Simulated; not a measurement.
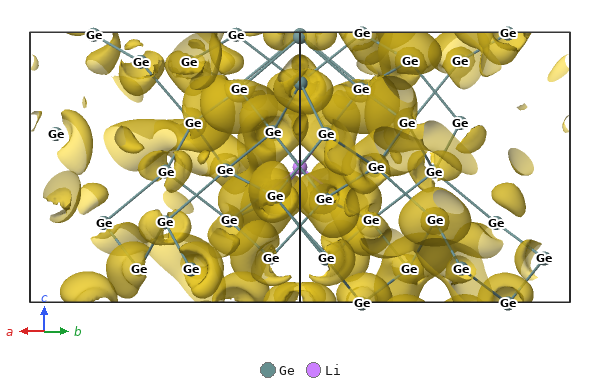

*Interstitial Li in Ge (48-site supercell, relaxed). Density of the Kohn–Sham states between −0.25 and +0.25 eV from the Fermi level, scaled to one electron: yellow surface at 0.002 1/Å³, in the supercell (defect at the centre) seen along [110].*

Host space group P4_32_12; k mesh 2×2×2, Gaussian smearing of 0.05 eV; spin-polarised. The whole host distorts in the relaxation (its database cell isn't a minimum at this level), so more than the defect changes. The Li atom has relaxed 2.2 Å away from where it was put; distances are from its end position. The defect started at one place with small seeded moments; other sites and spin states weren't tried.

The calculation used an electronic-structure code, DFT PBE, scalar-relativistic, plane waves, PAW.

Core electrons are frozen (PAW), so the fields are smoothed inside the atomic spheres.

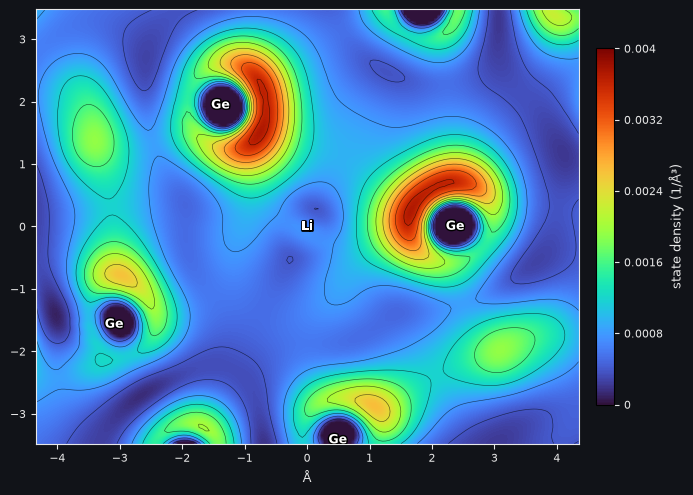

The same field as a map on a plane through the defect site (centre) and two of its neighbours; periodic copies of the defect may show near the edges.

Is this a localised defect state, and where does it sit?

The summed density of these states is spread over much of the cell: about 10 % lies on the five atoms within 2.5 Å of the site, out of 49.
- Shares are sums over atomic cells sized by the Bader volumes.
- Projected on a minimal set of atomic orbitals, a measure other than the cells, its character is Ge 4p (60 %) and Ge 4s (40 %).
- The window holds 2.2 one-electron states a cell.
- The perfect supercell's gap on this k mesh is 0.8 eV (semilocal functionals narrow gaps, and a coarse mesh can miss the band edges).
- The defect cell has no gap at its Fermi level, and these states belong to a host band.

Run times: 2 min (state densities), 8.1 s (perfect supercell) and 2.1 min (neutral defect), on 8 threads of Intel(R) Xeon(R) 6975P-C (Granite Rapids), with other jobs on the host.
